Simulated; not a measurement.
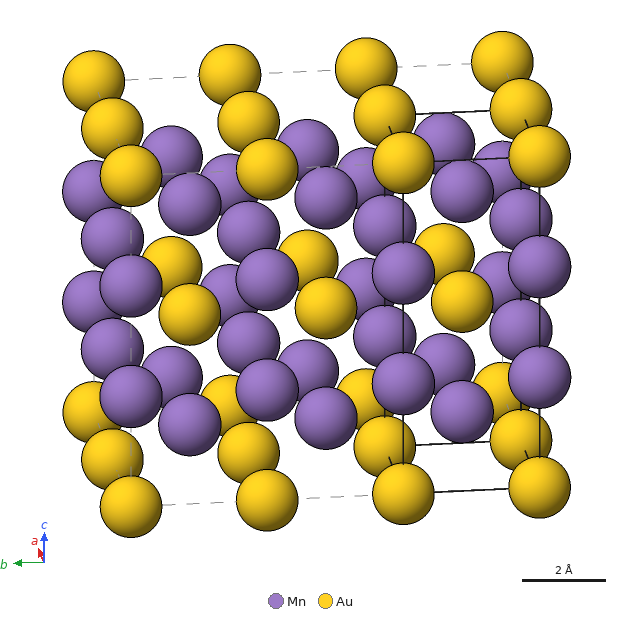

The image is a spheres-only drawing of a crystal, viewed from a general direction. The drawing covers 2×3×1 cells, and the solid lines enclose one conventional unit cell. Cell: a = 3.328 Å, b = 3.328 Å, c = 8.539 Å, α = 90.00°, β = 90.00°, γ = 90.00°.

Describe the arrangement of the atoms.

- The formula is Mn2Au.
- The atoms follow space group I4/mmm (No. 139); the Bravais lattice is body-centred tetragonal.
- The cell has 6 atoms, namely 4 Mn, 2 Au.
- Each Mn atom is coordinated by five Mn and five Au (about 2.7 to 2.9 Å to Mn, 2.8 Å to Au). Au is coordinated by ten Mn at about 2.8 Å.

The cell started as a structure as deposited in the Crystallography Open Database. Earlier steps of the study may have refined or changed the cell and positions. It went into a calculation with the program.

The run behind this (3 atoms in its input) needed 79 s of wall time on 2 threads (processor not recorded). The program was a development build.
